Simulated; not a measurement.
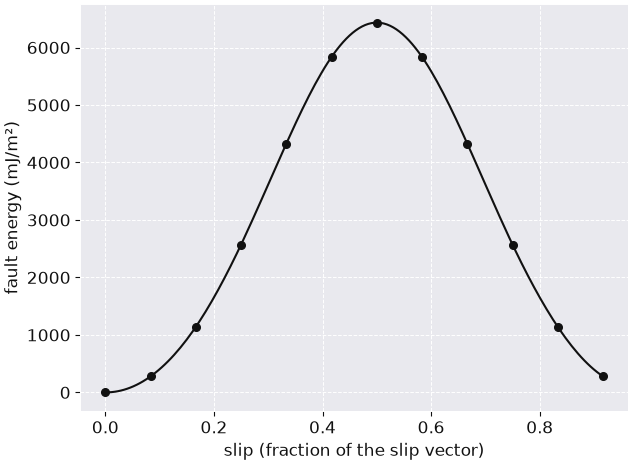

The figure shows the fault energy against slip for TiAl, space group P4/mmm (No. 123).

Starting cell:
```yaml
crystal:
  lattice:
    - [-2.82209, 0.00000, 0.00000]
    - [0.00000, -2.82209, 0.00000]
    - [0.00000, 0.00000, 12.23030]
  atoms:
    - { symbol: Ti, position: [0.00000, 0.00000, 0.91665] }
    - { symbol: Ti, position: [0.00000, 0.00000, 0.24998] }
    - { symbol: Ti, position: [0.00000, 0.00000, 0.58332] }
    - { symbol: Al, position: [0.50000, 0.50000, 0.08332] }
    - { symbol: Al, position: [0.50000, 0.50000, 0.41665] }
    - { symbol: Al, position: [0.50000, 0.50000, 0.74998] }
```

How it was computed, with an electronic-structure code: rigid slide of a crystal across a plane by tilting cell vector c, one fault a cell, unrelaxed, by plane-wave density functional theory with PAW datasets, free energies less that of the undisturbed cell; scalar-relativistic. Level: PBE, no spin polarisation.

- wave cutoff: 420 eV
- k mesh: 21×21×5
- occupations: Gaussian
- smearing width: 0.15 eV
- k shift: (0, 0, 0) (mesh steps)
- start: relaxed
- height of the cut: 0 (fraction of cell vector c)
- slip vector: (1, -1) (multiples of cell vectors a and b)

The points at slip 0.5833, 0.6667, 0.75, 0.8333 and 0.9167 follow from computed ones by symmetry.

From this curve and the settings, what does the calculation give for the shear traction at the same points?

The shear traction goes from 0 GPa at slip 0.0000 to −17 GPa at 0.9167, not monotonically, with a high of 53 GPa at 0.3333 and a low of −53 GPa at 0.6667.

```
slip (fraction of the slip vector)  shear traction (GPa)
                            0.0000                     0
                            0.0833                    17
                            0.1667                    35
                            0.2500                    50
                            0.3333                    53
                            0.4167                    34
                            0.5000                     0
                            0.5833                   -34
                            0.6667                   -53
                            0.7500                   -50
                            0.8333                   -35
                            0.9167                   -17
```

Run times: 7 of the runs behind this (PBE single point; inputs of 6 atoms) took 21 to 90 s of wall time each (median 77 s), on 2 threads of Arm Neoverse V1. Launch command: `dft run input.yaml --threads 2 --pin off --max-ram 5120MiB --backend cpu --events-out ev --progress --plain --runs-dir out`. The hosts were shared, and the program was a development build.
